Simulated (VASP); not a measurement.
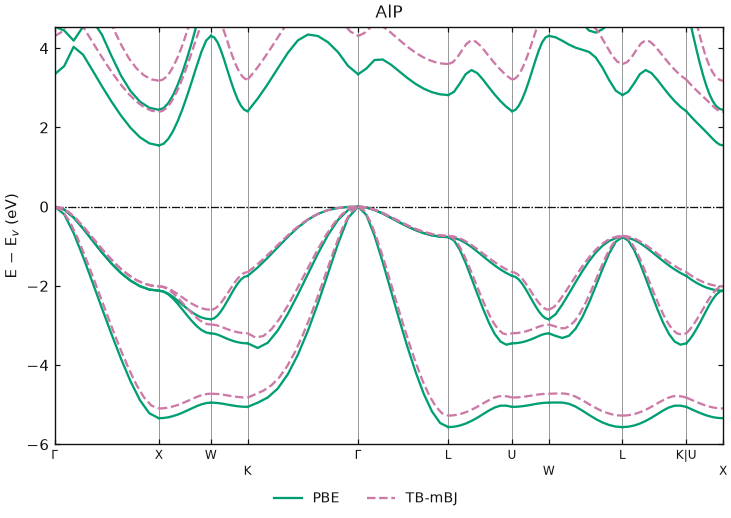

Band structures of zincblende AlP, space group F-43m, 2 atoms in the primitive cell (cubic a = 5.451 Å), by two methods on the same cell. Each is counted from its own valence-band top.

How do the methods compare?

Answer. PBE gives a gap of 1.54 eV along the path and TB-mBJ gives a gap of 2.39 eV along the path.

Settings. PBE: VASP PAW PBE potentials, release 64 (P, Al), no spin polarisation, no spin-orbit coupling, 4×4×4 k mesh, 520 eV cutoff, Gaussian smearing of 0.02 eV (VASP 6.6.1). TB-mBJ: VASP PAW PBE potentials, release 64 (P, Al), no spin polarisation, no spin-orbit coupling, 8×8×8 k mesh, 520 eV cutoff, Gaussian smearing of 0.02 eV (VASP).

TB-mBJ: the PAW data sets were made with another functional. TB-mBJ: this is a model potential built to give gaps, with no total energy. PBE: the k mesh is coarse, so the values aren't converged. LDA, GGA and most meta-GGA functionals understate gaps.

Time and hardware: of two timed runs behind this (inputs of 2 atoms), the shorter took 28 s of wall time and the longer 34 s, on one MPI rank of AMD EPYC 9R45 (Zen 5) or Intel Xeon Platinum 8559C (Emerald Rapids). For example: TB-mBJ band structure, 34 s. The hosts were shared with other jobs, which can slow a run.
